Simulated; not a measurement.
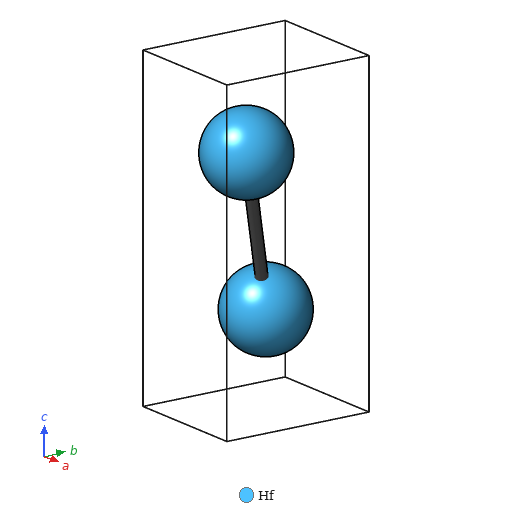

System: Hf, space group P6_3/mmc (No. 194). The picture shows the conventional cell.

Structure:
```cif
data_structure
_symmetry_space_group_name_H-M 'P 1'
_symmetry_Int_Tables_number 1
_cell_length_a 3.1967
_cell_length_b 3.1967
_cell_length_c 5.0578
_cell_angle_alpha 90.000
_cell_angle_beta 90.000
_cell_angle_gamma 120.000
_cell_volume 44.76
loop_
_atom_site_label
_atom_site_type_symbol
_atom_site_fract_x
_atom_site_fract_y
_atom_site_fract_z
_atom_site_occupancy
Hf1 Hf 0.33333 0.66667 0.25000 1
Hf2 Hf 0.66667 0.33333 0.75000 1
```

Method: periodic Kohn-Sham DFT of a crystal at fixed atoms, scaled to the stated factor times the given cell; pressure positive in compression, energy less spherical unpolarised free atoms. Level: PBEsol.

- method: all-electron LAPW
- relativity: scalar
- k mesh: 13×13×7
- occupations: Fermi–Dirac
- smearing width: 0.05 eV
- basis error target: 0.5 (meV/atom)
- nucleus: Gaussian

V(given) is 22.38 Å³/atom.

What does the calculation give for the energy less free atoms and pressure against V/V(given)? The V/V(given) takes the values 0.94, 0.96, 0.98, 1.00, 1.01, 1.02, 1.04.

A third-order Birch–Murnaghan fit gives V0 = 21.62 Å³/atom, B0 = 114 GPa and B′ = 3.6. The energy less free atoms is −7.8909 eV/atom at V/V(given) 0.94 and −7.8564 eV/atom at 1.04; the lowest computed point is at V/V(given) 0.96 (−7.8964 eV/atom), and no other minimum shows. The pressure falls from 3.3 GPa at V/V(given) 0.94 to −7.4 GPa at 1.04, and changes sign near 0.97.

```tsv
V/V(given)	energy less free atoms (eV/atom)	pressure (GPa)
0.94	-7.8909	3.3
0.96	-7.8964	0.7
0.98	-7.8952	-1.6
1.00	-7.8877	-3.7
1.01	-7.8818	-4.7
1.02	-7.8746	-5.6
1.04	-7.8564	-7.4
```

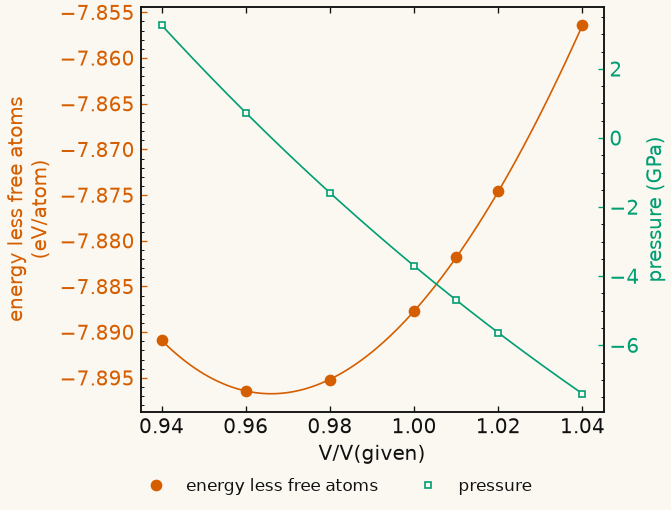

Note: no spin-orbit coupling on heavy atoms; the atomic fractions, and in a volume scan the shape, are frozen while scaling, which makes layered, chain and framework solids too stiff.

Cost: 7 timed runs behind this (inputs of 2 atoms) needed 23 to 34 s of wall time each (median 26 s), on one thread of Intel Xeon Platinum 8488C (Sapphire Rapids). Launch command: `dft run input.yaml --threads 1 --pin off --max-ram 3072MiB --backend cpu --events-out ev --progress --plain --runs-dir out`. The hosts were shared with other jobs. The program was a development build.
